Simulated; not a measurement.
**MgO: density, localisation and related maps**

```yaml
crystal:
  lattice:
    - [-1.74738, -3.02656, 0.00000]
    - [3.49477, 0.00000, 0.00000]
    - [0.00000, 0.00000, 4.19471]
  atoms:
    - { symbol: Mg, position: [0.66667, 0.31239, 0.72955] }
    - { symbol: Mg, position: [0.33333, 0.68761, 0.27045] }
    - { symbol: O, position: [0.66667, 0.34876, 0.24785] }
    - { symbol: O, position: [0.33333, 0.65124, 0.75215] }
```

Space group P-1; a cell that goes back to a database of computed crystals (as listed there, or changed since), not necessarily the ambient phase; not relaxed (largest force 1.4 eV/Å); PAW files of the earlier set (soft_1).

These are results of an electronic-structure code, DFT PBEsol, scalar-relativistic, plane waves, PAW, not measurements.

The density is the valence pseudo-density of a PAW calculation; it isn't the true density close to the nuclei.

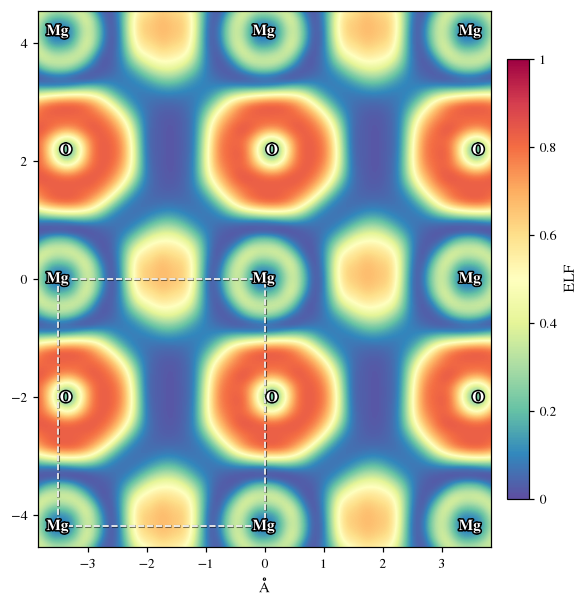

Figure 1. Electron localisation function on the (100) plane of the conventional cell.

Q: What do the fields say about this system?

A:
- The plane passes through Mg and O nuclei.
- Mg–O (2.02 Å): the ELF peaks at about 0.85 in the valence shell of O, 0.7 Å from its nucleus, and is about 0.35 at the midpoint; a largely ionic contact.
- Mg–O (2.18 Å): the ELF peaks at about 0.85 in the valence shell of O, 0.7 Å from its nucleus, and is about 0.35 at the midpoint: a largely ionic contact.

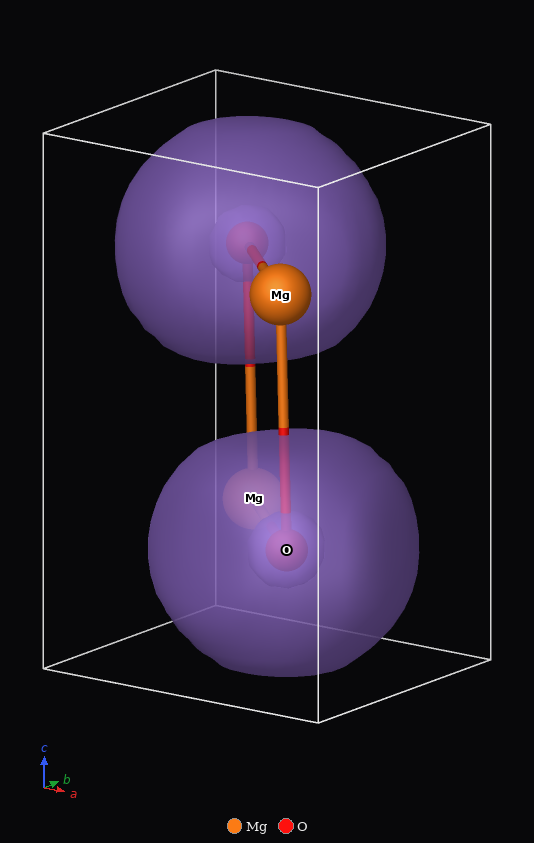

Figure 2. Isosurface of the electron localisation function at 0.6 (purple), seen slightly off an axis. Core shells and regions of very low density are left out. Sticks mark near contacts.

Q: Describe the localisation domains.

A: The ELF exceeds this value in two regions wrapped around O (the valence shell of each), counted in one cell of 4 atoms. Any copies at cell faces, edges or corners count once. Along the contacts the grid gives the following. Mg–O (2.00 Å): the ELF peaks at about 0.85 in the valence shell of O, 0.7 Å from its nucleus, and is about 0.35 at the midpoint (a largely ionic contact).

Q: Does the calculation give a band gap?

A: It is gapped, with a Kohn–Sham gap of 3.2 eV on the k-point mesh, an upper bound to the gap of this method.

The PBEsol single point behind this (4 atoms in its input) took 6.8 s of wall time on one thread of AMD EPYC 9R45 (Zen 5), with a peak memory of 0.51 GiB. Launch command: `dft run input.yaml --threads 1 --pin off --max-ram 2048MiB --backend cpu --events-out ev --progress --plain --runs-dir out`. The host was shared, and the program was a development build.
